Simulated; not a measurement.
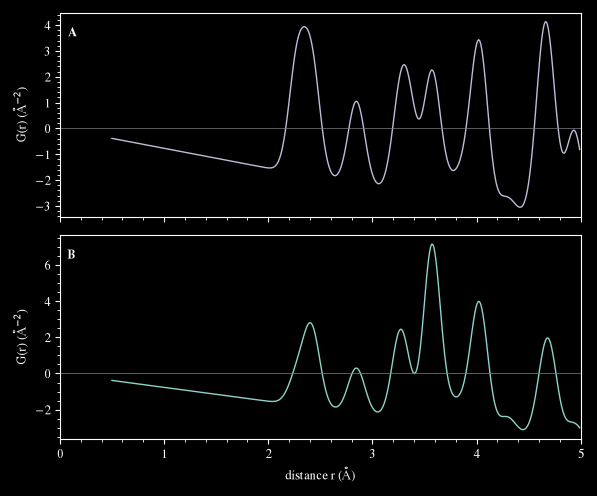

Two calculated pair distribution functions of the same structure of TbAsRuO, one with X-ray weights (atomic numbers) and one with neutron weights (tabulated coherent scattering lengths, natural isotope mix where the element has one), both with peak width σ = 0.08 Å. Structure used: the input geometry of an electronic-structure calculation (not necessarily at equilibrium).

```xyz
8
Lattice="4.0254 0.0000 0.0000 0.0000 4.0254 0.0000 0.0000 0.0000 8.0710" Properties=species:S:1:pos:R:3 pbc="T T T"
Tb    2.0127    0.0000    1.0765
Tb    0.0000    2.0127    6.9945
Ru    0.0000    0.0000    4.0355
Ru    2.0127    2.0127    4.0355
As    2.0127    0.0000    5.3785
As    0.0000    2.0127    2.6925
O     0.0000    0.0000    0.0000
O     2.0127    2.0127    0.0000
```

Q: Which curve is the neutron PDF?

A: Curve A is the neutron PDF and B the X-ray PDF. The weight that changes most is that of Tb–Tb (first at 3.57 Å): 0.19 for X-rays, 0.08 for neutrons.

Q: Give the weight with which each partial g(r) enters the total (Faber–Ziman weights, summing to 1).

A:
```csv
pair,X-ray,neutron
Tb–Tb,0.19,0.08
Tb–Ru,0.25,0.14
Tb–As,0.19,0.14
Tb–O,0.05,0.12
Ru–Ru,0.09,0.07
Ru–As,0.13,0.13
Ru–O,0.03,0.11
As–As,0.05,0.06
As–O,0.02,0.11
O–O,0.00,0.05
```

Scattering lengths used: Tb 7.38 fm, Ru 7.03 fm, As 6.58 fm, O 5.80 fm.

The run behind this (8 atoms in its input) took 24 s on 2 threads (processor not recorded). The program was a development build.
